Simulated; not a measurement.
# Mn3O4: single-point calculation (part 2 of 2)

The same run, continued: Mn3O4 (I4₁/amd, 14 atoms in the cell); DFT r2SCAN, scalar-relativistic, plane waves, PAW, spin-polarised; cutoff 500 eV, 8×8×8 k-mesh, Gaussian smearing of 0.05 eV, collinear spins. The structure derives from an entry of the Crystallography Open Database.

Geometry of the input (Å; fractional positions):
```
-2.8923  2.8923  4.7272
2.8923  -2.8923  4.7272
2.8923  2.8923  -4.7272
Mn 0.0000  0.0000  0.0000
Mn 0.7500  0.2500  0.5000
Mn 0.8750  0.6250  0.2500
Mn 0.3750  0.6250  0.2500
Mn 0.3750  0.6250  0.7500
Mn 0.3750  0.1250  0.7500
O  0.6042  0.3814  0.2227
O  0.1314  0.4087  0.2773
O  0.1587  0.3814  0.7773
O  0.1314  0.8542  0.7227
O  0.1458  0.8686  0.2773
O  0.6186  0.3958  0.7773
O  0.5913  0.8686  0.7227
O  0.6186  0.8413  0.2227
```

### Output, continued
```
--- Forces (eV/Å), atoms counted from 1 ---
  atom   1  Mn     0.00000000    -0.01986043    -0.01601169
  atom   2  Mn    -0.00000000     0.01986043     0.01601169
  atom   3  Mn     0.00000000     0.00000000     0.00000000
  atom   4  Mn    -0.00000000     0.00000000    -0.00000000
  atom   5  Mn     0.00000000     0.00000000    -0.00000000
  atom   6  Mn     0.00000000     0.00000000     0.00000000
  atom   7  O     -0.00000000    -0.27976882     0.00324949
  atom   8  O      0.12189552     0.12196533     0.00260497
  atom   9  O      0.00000000     0.09800440     0.00787429
  atom  10  O     -0.12189552     0.12196533     0.00260497
  atom  11  O      0.00000000     0.27976882    -0.00324949
  atom  12  O      0.12189552    -0.12196533    -0.00260497
  atom  13  O     -0.00000000    -0.09800440    -0.00787429
  atom  14  O     -0.12189552    -0.12196533    -0.00260497
  max |Σ_I F_I| component: 2.78e-17 eV/Å
--- Stress (GPa, compression-positive) ---
       -3.976843      -0.000000       0.000000
       -0.000000      -3.868759      -0.123339
        0.000000      -0.123368      -1.500719
  P = ⅓ Tr σ = -3.1154 GPa (-31.154 kbar)
--- Band table (eV; the first three rows and the last of 300) ---
  k-point 0 ↑: bands = ["-74.9042", "-73.8494", "-73.8492", "-69.6845", "-69.6751", "-69.6248", "-42.3968", "-42.3659", "-42.3326", "-41.3595", "-41.3582", "-41.3568", "-41.3554", "-41.3261", "-41.3241", "-37.5959", "-37.5145", "-37.5060", "-37.4654", "-37.4620", "-37.4498", "-36.4693", "-36.4556", "-36.4058", "-10.3064", "-9.4449", "-9.2186", "-9.0917", "-9.0905", "-9.0629", "-8.9850", "-8.9735", "2.7870", "3.4778", "3.6081", "3.6399", "4.0139", "4.4446", "4.4554", "4.7698", "4.9549", "5.1796", "5.2173", "5.3382", "5.4060", "5.4878", "5.9236", "5.9277", "6.0570", "6.0693", "6.3686", "7.0720", "7.1546", "7.2278", "7.2965", "7.3131", "7.5419", "7.7281", "7.8023", "8.4262", "8.4535", "8.7489", "8.7576", "9.1145", "9.2860", "9.4528", "9.9686", "9.9845", "10.1671", "10.1740", "11.8985", "12.1602", "12.3524", "12.4387", "12.8730", "12.9239", "13.1071", "13.1934", "13.2176", "13.2255", "13.3595", "14.0995", "14.1375", "14.2899", "14.3545", "14.4527", "14.5190", "17.7650", "17.8627", "17.8773", "18.1508", "18.2556", "18.3733", "18.4657", "21.2388", "21.8248", "22.5900", "23.1756"]
  k-point 1 ↑: bands = ["-74.9042", "-73.8494", "-73.8492", "-69.6841", "-69.6754", "-69.6249", "-42.3968", "-42.3659", "-42.3326", "-41.3595", "-41.3583", "-41.3568", "-41.3555", "-41.3260", "-41.3241", "-37.5914", "-37.5133", "-37.5077", "-37.4666", "-37.4622", "-37.4526", "-36.4686", "-36.4560", "-36.4061", "-10.2557", "-9.4328", "-9.2456", "-9.1282", "-9.0949", "-9.0528", "-8.9998", "-8.9812", "2.8905", "3.5643", "3.6913", "3.7344", "4.0428", "4.3769", "4.4812", "4.7532", "4.9661", "5.1663", "5.2202", "5.3420", "5.3710", "5.4494", "5.8756", "5.9415", "5.9490", "6.0831", "6.5337", "6.8599", "6.9715", "7.0595", "7.0894", "7.2732", "7.6421", "7.7860", "7.9676", "8.4568", "8.4851", "8.6914", "8.7947", "9.1467", "9.3319", "9.4798", "9.9055", "9.9838", "10.0183", "10.0946", "11.8869", "12.2591", "12.3159", "12.5113", "12.8713", "12.9574", "13.1750", "13.1805", "13.1965", "13.2627", "13.3508", "14.0570", "14.1432", "14.2695", "14.3412", "14.3813", "14.5280", "17.6753", "17.8807", "18.0027", "18.0658", "18.5124", "18.6769", "18.9361", "21.2812", "21.8207", "22.5532", "23.0723"]
  k-point 2 ↑: bands = ["-74.9042", "-73.8494", "-73.8492", "-69.6831", "-69.6764", "-69.6249", "-42.3966", "-42.3659", "-42.3325", "-41.3594", "-41.3584", "-41.3566", "-41.3557", "-41.3258", "-41.3243", "-37.5788", "-37.5132", "-37.5097", "-37.4724", "-37.4626", "-37.4576", "-36.4669", "-36.4571", "-36.4068", "-10.1134", "-9.4002", "-9.3279", "-9.1813", "-9.1295", "-9.0633", "-9.0277", "-8.9887", "3.1610", "3.7817", "3.9197", "4.0078", "4.0696", "4.2601", "4.5653", "4.6304", "4.9564", "5.0184", "5.2198", "5.3335", "5.3601", "5.5575", "5.7606", "5.8710", "5.9941", "6.1154", "6.3206", "6.4783", "6.6080", "6.7535", "7.0669", "7.2698", "7.7012", "7.8331", "8.1461", "8.5034", "8.5495", "8.6854", "8.8664", "9.2176", "9.3573", "9.4987", "9.6434", "9.7571", "9.9221", "10.0605", "11.7679", "12.2980", "12.4748", "12.6748", "12.8635", "13.0341", "13.1189", "13.1284", "13.1696", "13.2814", "13.3650", "13.8548", "14.1070", "14.1430", "14.1604", "14.2197", "15.1396", "17.5148", "18.0517", "18.0911", "18.4363", "19.0298", "19.4252", "19.7771", "21.4216", "21.8373", "22.3930", "22.6623"]
  k-point 149 ↓: bands = ["-74.8775", "-74.8702", "-74.8001", "-69.4951", "-67.6127", "-67.6127", "-42.3729", "-42.3523", "-42.3441", "-42.3420", "-42.3292", "-42.2774", "-42.2715", "-42.2626", "-42.2562", "-37.2986", "-37.2811", "-36.3783", "-35.1681", "-35.1657", "-35.1553", "-35.1528", "-35.1291", "-35.1290", "-9.8951", "-9.8787", "-9.1588", "-9.1427", "-9.0483", "-9.0419", "-9.0150", "-9.0075", "3.1008", "3.4509", "3.6922", "3.9839", "3.9962", "4.2185", "4.6897", "4.8782", "4.9466", "5.0909", "5.2137", "5.2322", "5.2787", "5.4489", "5.5880", "5.7423", "5.7831", "5.8709", "6.0261", "6.0720", "6.8382", "7.1050", "7.4210", "7.4584", "7.4852", "7.5033", "7.6255", "7.7382", "7.7863", "8.2527", "8.3405", "8.7205", "8.8260", "9.2954", "9.3001", "9.5674", "11.8390", "12.0573", "12.2281", "12.8589", "12.9051", "12.9483", "13.2904", "13.9596", "14.1702", "14.2420", "14.2424", "14.3054", "14.3496", "14.3540", "14.6581", "14.6786", "15.1428", "15.3348", "16.5366", "16.6595", "19.1726", "19.1732", "19.9477", "20.1725", "21.1370", "21.2504", "21.3912", "21.7637", "22.1560", "22.4641"]
--- Löwdin populations: 14 sites ---
  site symbol       q [e]    m [muB]
     0     Mn     13.6874     4.5399
     1     Mn     13.6874     4.5399
     2     Mn     13.5977     3.8031
     3     Mn     13.6101    -3.6743
     4     Mn     13.6205    -3.6561
     5     Mn     13.6101    -3.6743
     6      O      6.9355     0.0725
     7      O      6.9386    -0.0016
     8      O      6.9375    -0.0389
     9      O      6.9386    -0.0016
    10      O      6.9355     0.0725
    11      O      6.9386    -0.0016
    12      O      6.9375    -0.0389
    13      O      6.9386    -0.0016
  spilling = 0.004973 (of n_electrons = 138.000000)
```

### File populations.tsv
```
# site	symbol	l	j	q_up	q_dn
# orbitals = lowdin
# n_electrons = 138.000000
# spilling = 0.004973
0	Mn	0_3S	-	0.999732	0.999768
0	Mn	0_4S	-	0.212475	0.181524
0	Mn	1_3P	-	2.998569	2.997589
0	Mn	2_3D	-	4.902858	0.394861
1	Mn	0_3S	-	0.999732	0.999768
1	Mn	0_4S	-	0.212475	0.181524
1	Mn	1_3P	-	2.998569	2.997589
1	Mn	2_3D	-	4.902858	0.394861
2	Mn	0_3S	-	0.999458	0.999548
2	Mn	0_4S	-	0.228836	0.198638
2	Mn	1_3P	-	2.998346	2.998420
2	Mn	2_3D	-	4.473758	0.700709
3	Mn	0_3S	-	0.999536	0.999452
3	Mn	0_4S	-	0.195830	0.234396
3	Mn	1_3P	-	2.998487	2.998265
3	Mn	2_3D	-	0.774022	4.410106
4	Mn	0_3S	-	0.999539	0.999456
4	Mn	0_4S	-	0.195973	0.229185
4	Mn	1_3P	-	2.998538	2.998272
4	Mn	2_3D	-	0.788143	4.411390
5	Mn	0_3S	-	0.999536	0.999452
5	Mn	0_4S	-	0.195830	0.234396
5	Mn	1_3P	-	2.998487	2.998265
5	Mn	2_3D	-	0.774022	4.410106
6	O	0_2S	-	0.917683	0.902267
6	O	1_2P	-	2.586295	2.529240
7	O	0_2S	-	0.913802	0.909937
7	O	1_2P	-	2.554738	2.560171
8	O	0_2S	-	0.909972	0.912651
8	O	1_2P	-	2.539312	2.575561
9	O	0_2S	-	0.913802	0.909937
9	O	1_2P	-	2.554738	2.560171
10	O	0_2S	-	0.917683	0.902267
10	O	1_2P	-	2.586295	2.529240
11	O	0_2S	-	0.913802	0.909937
11	O	1_2P	-	2.554738	2.560171
12	O	0_2S	-	0.909972	0.912651
12	O	1_2P	-	2.539312	2.575561
13	O	0_2S	-	0.913802	0.909937
13	O	1_2P	-	2.554738	2.560171
```

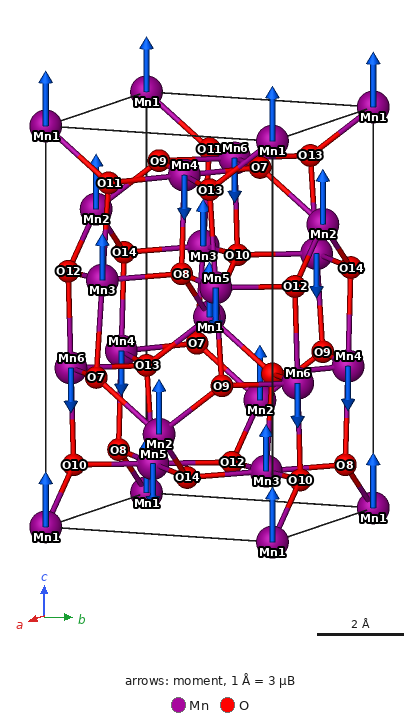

Magnetic moments of the sites as blue arrows (ball-and-stick view of the cell 2 times as large as that of the calculation, set on its symmetry axes, seen slightly off an axis; atoms are numbered from 1 in the order of the input); small moments hardly show. The run is collinear, so the axis drawn is arbitrary. Site moments: Mn1, Mn2 (3.93 μB); Mn3 (3.34 μB); Mn4, Mn6 (−3.23 μB); Mn5 (−3.21 μB); O7, O11 (0.06 μB). They are counted near the atoms and needn't add up to the moment of the cell.

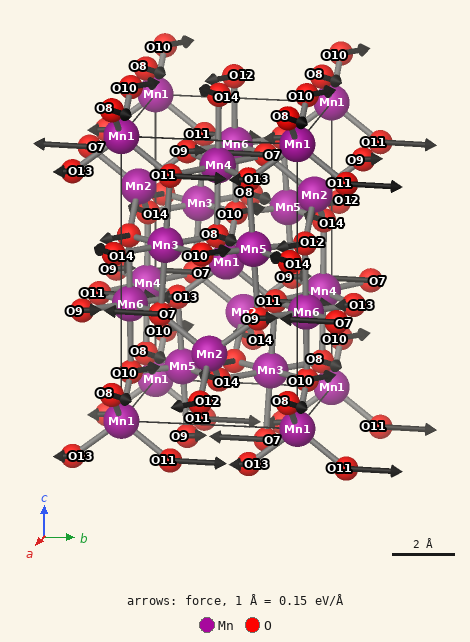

Forces on the atoms as black arrows (ball-and-stick view of the cell 2 times as large as that of the calculation, set on its symmetry axes, seen slightly off an axis; bonded neighbours outside the cell are drawn too; atoms are numbered from 1 in the order of the input). The largest act on O7, O11 (0.28 eV/Å); O8, O10, O12, O14 (0.17 eV/Å); O9, O13 (0.10 eV/Å). The geometry is not a stationary point of this energy.

### Summary

- outcome: converged
- space group (tolerance 0.01 Å): I4₁/amd (141)
- electrons treated: 138
- free energy: −27980.9460 eV
- Fermi energy: 10.737 eV
- gap on the k-point mesh: 0.86 eV
- net moment of the cell: 2.00 μB
- integrated absolute moment: 25.01 μB
- pressure: −3.12 GPa
- largest force (length of the vector): 0.280 eV/Å
- wall time: 6.1 min (CPU time 22 min)
- peak memory: 3.9 GiB

The program warns: no lower state was ruled out. Semilocal DFT without U tends to delocalise the d electrons of such compounds and to underestimate the gap.

Hardware used: 4 threads of Intel Xeon at 2.7 GHz. The host was shared, and the program was a development build.
